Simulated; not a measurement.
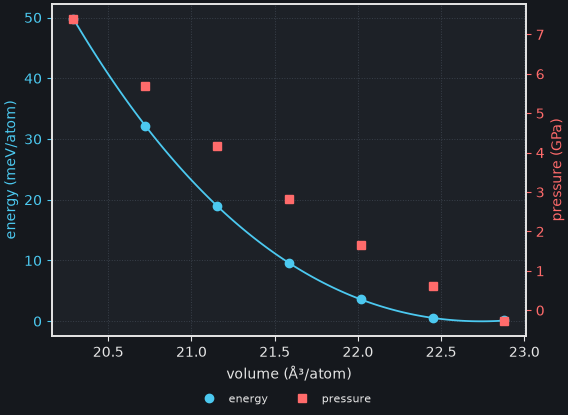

**Figure.** Energy and pressure against volume for Cd, space group P6_3/mmc (No. 194).

A third-order Birch–Murnaghan fit gives V0 = 22.74 Å³/atom, B0 = 46.5 GPa and B′ = 5.9. The energy falls from 49.77 meV/atom at volume 20.29 Å³/atom to 0.12 meV/atom at 22.88 Å³/atom. The pressure falls from 7.40 GPa at volume 20.29 Å³/atom to −0.28 GPa at 22.88 Å³/atom, and changes sign near 22.75 Å³/atom.

Calculation: plane-wave DFT, no spin polarisation; energies at scaled volumes of the given cell, shape and fractions fixed, counted from the fit's minimum, third-order Birch-Murnaghan fit. Level: PBE.

```json
{"setting": "k mesh", "value": "10×10×5"}
{"setting": "occupations", "value": "Fermi–Dirac"}
{"setting": "smearing width", "value": "0.05 eV"}
{"setting": "potentials", "value": "SSSP efficiency PAW"}
{"setting": "wave cutoff", "value": "1361 eV"}
{"setting": "density cutoff", "value": "13610 eV"}
```

Cell as given: a = 2.979 Å, b = 2.979 Å, c = 5.618 Å, α = 90.00°, β = 90.00°, γ = 120.00°; 2 atoms.

Keep in mind: the atomic fractions, and in a volume scan the shape, are frozen while scaling, which makes layered, chain and framework solids too stiff.

Timing: the PBE equation of state behind this (2 atoms in its input) took 41 s (wall time) on 2 threads of Arm Neoverse V1. The host was shared, and the program was a development build.
